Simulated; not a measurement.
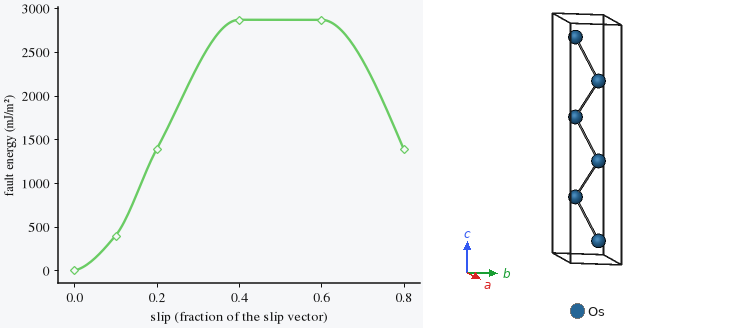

How it was computed, with an electronic-structure code: rigid slide of a crystal across a plane by tilting cell vector c, one fault a cell, unrelaxed, by plane-wave density functional theory with PAW datasets, free energies less that of the undisturbed cell; scalar-relativistic. Level: PBE, no spin polarisation.

```tsv
setting	value
wave cutoff	420 eV
k mesh	24×24×5
occupations	Gaussian
smearing width	0.15 eV
k shift	(0, 0, 0) (mesh steps)
start	relaxed
height of the cut	0 (fraction of cell vector c)
slip vector	(1, 0) (multiples of cell vectors a and b)
```

Structure:
```
CELL_PARAMETERS angstrom
-2.75278 0.00000 0.00000
-1.37639 -2.38398 0.00000
0.00000 0.00000 13.05262
ATOMIC_POSITIONS crystal
Os 0.33333 0.33333 0.91668
Os 0.33333 0.33333 0.25002
Os 0.33333 0.33333 0.58335
Os 0.66667 0.66667 0.08335
Os 0.66667 0.66667 0.41668
Os 0.66667 0.66667 0.75002
```

Figure. Fault energy against slip for Os, space group P6_3/mmc (No. 194). The cell is drawn beside the plot.

The points at slip 0.6 and 0.8 follow from computed ones by symmetry.

The highest fault energy among the points, a lower bound to the barrier to rigid slip along this vector, is 2870 mJ/m² at slip 0.4; no local minimum, hence no metastable fault, shows among the points.

Timing: 4 of the runs behind this (PBE single point; inputs of 6 atoms) needed 18 s to 4 min of wall time each, on 2 threads of Arm Neoverse V2. Launch command: `dft run input.yaml --threads 2 --pin off --max-ram 5120MiB --backend cpu --events-out ev --progress --plain --runs-dir out`. The hosts were shared, so the times are rough. The program was a development build.
